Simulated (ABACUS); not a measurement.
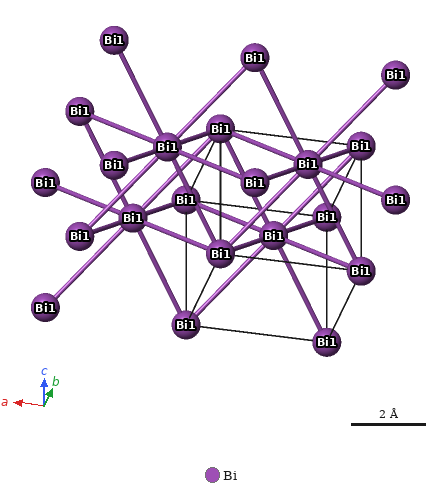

Figure 1. The input geometry (ball-and-stick view of the cell 2 times as large as that of the calculation, set on its symmetry axes, repeated 2 × 2 × 1, seen at an oblique angle; atoms are numbered from 1 in the order of the input). Near neighbours in the crystal (not all of them lie inside the picture): Bi has 8 Bi at 3.43 Å.

# Geometry relaxation, with input and output: Bi (part 1 of 2)

Bi (Im-3m, 1 atom in the cell), computed with Kohn-Sham DFT of a periodic cell, TPSS, SG15 ONCV 1.2 PBE, no spin polarisation (ABACUS 3.10.1).

The structure derives from a Materials Project entry.

### Input
```
INPUT_PARAMETERS
suffix              Bi
calculation         cell-relax
basis_type          pw
pseudo_dir          ./
symmetry            1
dft_functional      MGGA_X_TPSS+MGGA_C_TPSS
ecutwfc             76
pseudo_rcut         10
nspin               1
nbands              12
ks_solver           dav
smearing_method     fd
smearing_sigma      0.00367493
scf_thr             1e-08
scf_nmax            100
mixing_type         broyden
mixing_beta         0.7
cal_force           1
cal_stress          1
mixing_tau          1
relax_nmax          60
force_thr_ev        0.01
relax_method        cg
out_stru            1
stress_thr          0.5
kpar                4
```

### File STRU
```
ATOMIC_SPECIES
Bi 208.9804 Bi_ONCV_PBE-1.2.upf

LATTICE_CONSTANT
1.8897261246

LATTICE_VECTORS
-1.9814305318 1.9814305318 1.9814305318
1.9814305318 -1.9814305318 1.9814305318
1.9814305318 1.9814305318 -1.9814305318

ATOMIC_POSITIONS
Direct

Bi
0.0
1
0.0000000000 0.0000000000 0.0000000000 1 1 1
```

### File KPT
```
K_POINTS
0
Gamma
6 6 6 0 0 0
```

Command:
```bash
OMP_NUM_THREADS=1 mpirun -np 4 abacus > log
```

### Log
```
ABACUS v3.10.1

               Atomic-orbital Based Ab-initio Computation at UStc

 ------------------------------------------------------------------------------------

 READING GENERAL INFORMATION
                           global_out_dir = OUT.Bi/
                           global_in_card = INPUT
                               pseudo_dir = ./
                              orbital_dir =
                                    DSIZE = 4
                                    GSIZE = 1

 READING UNITCELL INFORMATION
                                    ntype = 1
                  lattice constant (Bohr) = 1.88973
              lattice constant (Angstrom) = 1

 READING ATOM TYPE 1
                               atom label = Bi
                      L=0, number of zeta = 1
                      L=1, number of zeta = 1
                      L=2, number of zeta = 1
             number of atom for this type = 1

                        TOTAL ATOM NUMBER = 1
DIRECT COORDINATES
    atom                   x                   y                   z     mag                  vx                  vy                  vz
taud_Bi1            0.0000000000        0.0000000000        0.0000000000  0.0000        0.0000000000        0.0000000000        0.0000000000

                          Volume (Bohr^3) = 209.987
                             Volume (A^3) = 31.1169

 Lattice vectors: (Cartesian coordinate: in unit of a_0)
             -1.98143            +1.98143            +1.98143
             +1.98143            -1.98143            +1.98143
             +1.98143            +1.98143            -1.98143
 Reciprocal vectors: (Cartesian coordinate: in unit of 2 pi/a_0)
                   +0           +0.252343           +0.252343
            +0.252343                  +0           +0.252343
            +0.252343           +0.252343                  +0
 The esolver type has been set to : ksdft_pw

                PAO radial cut off (Bohr) = 10

 Read in pseudopotential file is Bi_ONCV_PBE-1.2.upf
                     pseudopotential type = NC
          exchange-correlation functional = PBE
                 nonlocal core correction = 0
                        valence electrons = 15
                                     lmax = 3
                           number of zeta = 0
                     number of projectors = 8
                           L of projector = 0
                           L of projector = 0
                           L of projector = 1
                           L of projector = 1
                           L of projector = 2
                           L of projector = 2
                           L of projector = 3
                           L of projector = 3
 XC functional updated to : MGGA_X_TPSS+MGGA_C_TPSS
          exchange-correlation functional = MGGA_X_TPSS+MGGA_C_TPSS
     initial pseudo atomic orbital number = 0

 SETUP THE ELECTRONS NUMBER
            electron number of element Bi = 15
      total electron number of element Bi = 15
            AUTOSET number of electrons:  = 15
                           occupied bands = 8
                                   NBANDS = 12
                                   NLOCAL = 9

%%%%%%%%%%%%%%%%%%%%%%%%%%%%%%%%%%%%%%%%%%%%%%%%%%%%%%%%%%%%%%%%%%%%%%%%%%%%%%%%%%%%%%%%%%%%%%%%%%%%%%%%%%
 Warning: the number of valence electrons in pseudopotential > 5 for Bi: [Xe] 4f14 5d10 6s2 6p3
 Pseudopotentials with additional electrons can yield (more) accurate outcomes, but may be less efficient.
 If you're confident that your chosen pseudopotential is appropriate, you can safely ignore this warning.
%%%%%%%%%%%%%%%%%%%%%%%%%%%%%%%%%%%%%%%%%%%%%%%%%%%%%%%%%%%%%%%%%%%%%%%%%%%%%%%%%%%%%%%%%%%%%%%%%%%%%%%%%%

 SETUP THE PLANE WAVE BASIS
 energy cutoff for charge/potential (unit:Ry) = 304
            fft grid for charge/potential = [ 36, 36, 36 ]
                        fft grid division = [ 1, 1, 1 ]
        big fft grid for charge/potential = [ 36, 36, 36 ]
                                     nbxx = 46656
                                     nrxx = 46656

 SETUP PLANE WAVES FOR CHARGE/POTENTIAL
                    number of plane waves = 18749
                         number of sticks = 949

 PARALLEL PW FOR CHARGE/POTENTIAL
     PROC   COLUMNS(POT)             PW
        1            949          18749
 --------------- sum -------------------
        1            949          18749
                            number of |g| = 200
                                  max |g| = 27.3811
                                  min |g| = 0

----------- Double Check Mixing Parameters Begin ------------
mixing_type: broyden
mixing_beta: 0.7
mixing_gg0: 1
mixing_gg0_min: 0.1
mixing_ndim: 8
----------- Double Check Mixing Parameters End ------------

 LATTICE VECTORS: (CARTESIAN COORDINATE: IN UNIT OF A0)
             -1.98143            +1.98143            +1.98143
             +1.98143            -1.98143            +1.98143
             +1.98143            +1.98143            -1.98143
                       right hand lattice = 1
                                   NORM_A = 3.43194
                                   NORM_B = 3.43194
                                   NORM_C = 3.43194
                           ALPHA (DEGREE) = 109.471
                           BETA  (DEGREE) = 109.471
                           GAMMA (DEGREE) = 109.471

 The lattice vectors have been changed (STRU_SIMPLE.cif)

(for optimal symmetric configuration:)
                             BRAVAIS TYPE = 2
                     BRAVAIS LATTICE NAME = 02. Cubic I (body-centered)
                                    ibrav = 2
                                    IBRAV = 2
                                  BRAVAIS = BODY CENTERED CUBIC
                       LATTICE CONSTANT A = 3.96286
Original cell was already a primitive cell.
                        ROTATION MATRICES = 48
              PURE POINT GROUP OPERATIONS = 48
                   SPACE GROUP OPERATIONS = 48
                              POINT GROUP = O_h
               POINT GROUP IN SPACE GROUP = O_h

 SETUP K-POINTS
                                    nspin = 1
                   Input type of k points = Monkhorst-Pack(Gamma)
                                   nkstot = 216
                       right hand lattice = 1
(for reciprocal lattice: )
                             BRAVAIS TYPE = 3
                     BRAVAIS LATTICE NAME = 03. Cubic F (face-centered)
                                    ibrav = 3
                       right hand lattice = 1
(for k-lattice: )
                             BRAVAIS TYPE = 3
                     BRAVAIS LATTICE NAME = 03. Cubic F (face-centered)
                                    ibrav = 3
                       right hand lattice = 1
                        ROTATION MATRICES = 48
                               nkstot_ibz = 16
K-POINTS REDUCTION ACCORDING TO SYMMETRY
     IBZ    DIRECT_X    DIRECT_Y    DIRECT_Z  WEIGHT  ibz2bz
       1  0.00000000  0.00000000  0.00000000  0.0046       0
       2 -0.16666667  0.16666667  0.00000000  0.0556       1
       3 -0.33333333  0.33333333  0.00000000  0.0556       2
       4  0.50000000  0.50000000  0.00000000  0.0278       3
       5 -0.33333333  0.16666667  0.16666667  0.1111       7
       6  0.50000000  0.33333333  0.16666667  0.2222       8
       7  0.33333333  0.33333333  0.33333333  0.0370      14
       8  0.50000000  0.16666667  0.16666667  0.0370      43
       9  0.33333333  0.33333333  0.16666667  0.0556      44
      10 -0.16666667  0.16666667  0.16666667  0.0278      47
      11 -0.33333333  0.16666667  0.33333333  0.1111      52
      12  0.50000000  0.50000000  0.16666667  0.0556      57
      13  0.50000000  0.33333333  0.33333333  0.1111      58
      14 -0.33333333  0.33333333  0.33333333  0.0278      88
      15  0.50000000  0.50000000  0.33333333  0.0556      93
      16  0.50000000  0.50000000  0.50000000  0.0046     129

                               nkstot now = 16
[... K-POINTS DIRECT COORDINATES: 16 rows ...]

           k-point number in this process = 4
       minimum distributed K point number = 4
[... stars of the k points ...]

[... K-POINTS CARTESIAN COORDINATES: 4 rows ...]

[... K-POINTS DIRECT COORDINATES: 4 rows ...]

 SETUP PLANE WAVES FOR WAVE FUNCTIONS
     energy cutoff for wavefunc (unit:Ry) = 76
              fft grid for wave functions = [ 36, 36, 36 ]
                    number of plane waves = 3319
                         number of sticks = 303

 PARALLEL PW FOR WAVE FUNCTIONS
     PROC   COLUMNS(POT)             PW
        1            303           3319
 --------------- sum -------------------
        1            303           3319

 SETUP NONLOCAL PSEUDOPOTENTIALS IN PLANE WAVE BASIS
 Bi non-local projectors:
 projector 1 L=0
 projector 2 L=0
 projector 3 L=1
 projector 4 L=1
 projector 5 L=2
 projector 6 L=2
 projector 7 L=3
 projector 8 L=3
      TOTAL NUMBER OF NONLOCAL PROJECTORS = 32

 Init Non-Local PseudoPotential table :
 Init Non-Local-Pseudopotential done.

                                     npwx = 2343

 -------------------------------------------
 STEP OF RELAXATION : 1
 -------------------------------------------
                                 init_chg = atomic

 PW ALGORITHM --------------- ION=   1  ELEC=   1--------------------------------
 Notice: Threshold on eigenvalues was too large.
 hsover_error=0.15 > DRHO=0.011335
 Origin diag ethr = 0.01
 New diag ethr = 7.55667e-05

 Density error is 0.0114297513245
                          Error Threshold = 7.55666627589e-05
----------------------------------------------------------
     Energy           Rydberg                 eV
----------------------------------------------------------
 E_KohnSham     -135.6832034873      -1846.0646903210
 E_Harris       -135.9361224623      -1849.5058295137
 E_Fermi        0.8808424049         11.9844757468
----------------------------------------------------------

 PW ALGORITHM --------------- ION=   1  ELEC=   2--------------------------------

 Density error is 0.00135661316495
                          Error Threshold = 7.61983421632e-05
----------------------------------------------------------
     Energy           Rydberg                 eV
----------------------------------------------------------
 E_KohnSham     -135.7039887052      -1846.3474877180
 E_Harris       -135.4657126215      -1843.1055752826
 E_Fermi        0.8876355947         12.0769018351
----------------------------------------------------------

 PW ALGORITHM --------------- ION=   1  ELEC=   3--------------------------------

 Density error is 0.000275782034373
                          Error Threshold = 9.04408776634e-06
----------------------------------------------------------
     Energy           Rydberg                 eV
----------------------------------------------------------
 E_KohnSham     -135.7065422705      -1846.3822307572
 E_Harris       -135.6590532674      -1845.7361097223
 E_Fermi        0.8889691106         12.0950452506
----------------------------------------------------------

 PW ALGORITHM --------------- ION=   1  ELEC=   4--------------------------------

 Density error is 7.05060174978e-05
                          Error Threshold = 1.83854689582e-06
----------------------------------------------------------
     Energy           Rydberg                 eV
----------------------------------------------------------
 E_KohnSham     -135.7070604224      -1846.3892805753
 E_Harris       -135.7699912796      -1847.2454988129
 E_Fermi        0.8887346591         12.0918553744
----------------------------------------------------------

 PW ALGORITHM --------------- ION=   1  ELEC=   5--------------------------------

 Density error is 3.02694679713e-06
                          Error Threshold = 4.70040116652e-07
```
